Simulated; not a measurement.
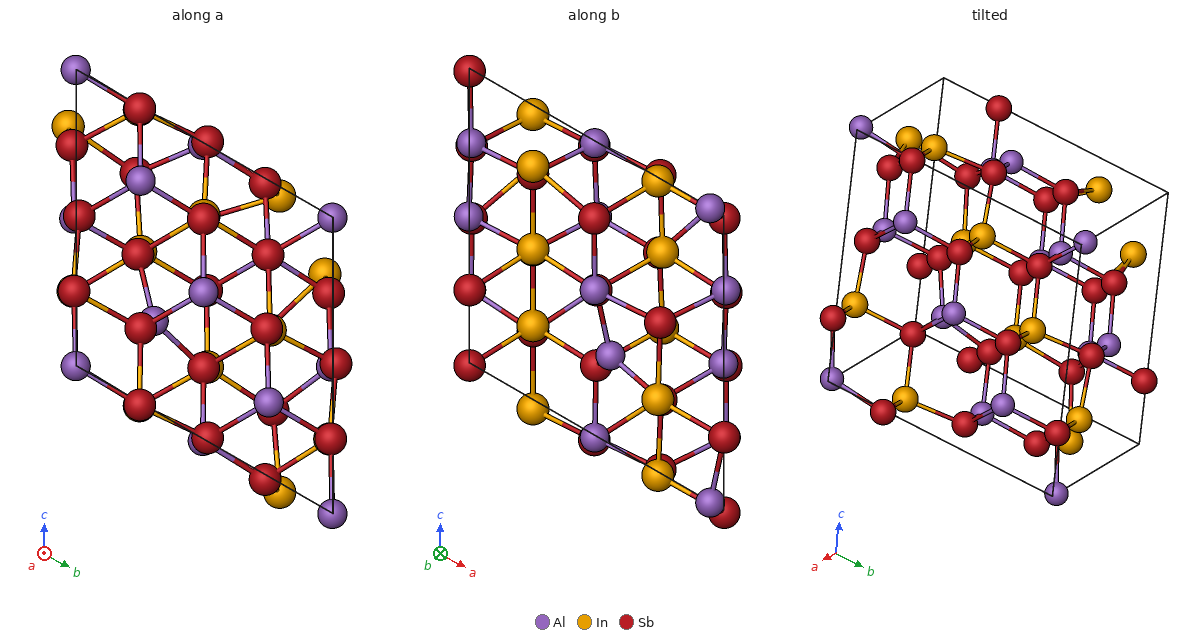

The figure gives a ball-and-stick picture of the atoms, viewed along the a axis, along the b axis and slightly off an axis. Lines trace the edges of the simulation cell.

Lattice: a = 11.124 Å, b = 11.124 Å, c = 11.124 Å, α = 109.37°, β = 109.52°, γ = 109.52°.

The composition is Al8In8Sb15.

Q: Which Bravais lattice does it have?

A: Face-centred orthorhombic.

Q: What is Sb bonded to?

A: Two Al and two In in a distorted tetrahedral arrangement (about 2.7 Å to Al, 2.8 to 3.0 Å to In).

Q: How do the bonded atoms link up through the crystal?

A: The bonds build a three-dimensional framework.

The cell started as a structure listed in the Materials Project, repeated into a supercell with a point defect put in. The atoms were relaxed in a fixed cell with DFT PBE, scalar-relativistic, plane waves, PAW.

The PBE relaxation behind this (31 atoms in its input) took 2.8 min of wall time on 4 threads of Arm Neoverse V1, with a peak memory of 3.2 GiB. The host was shared with other jobs. The program was a development build.
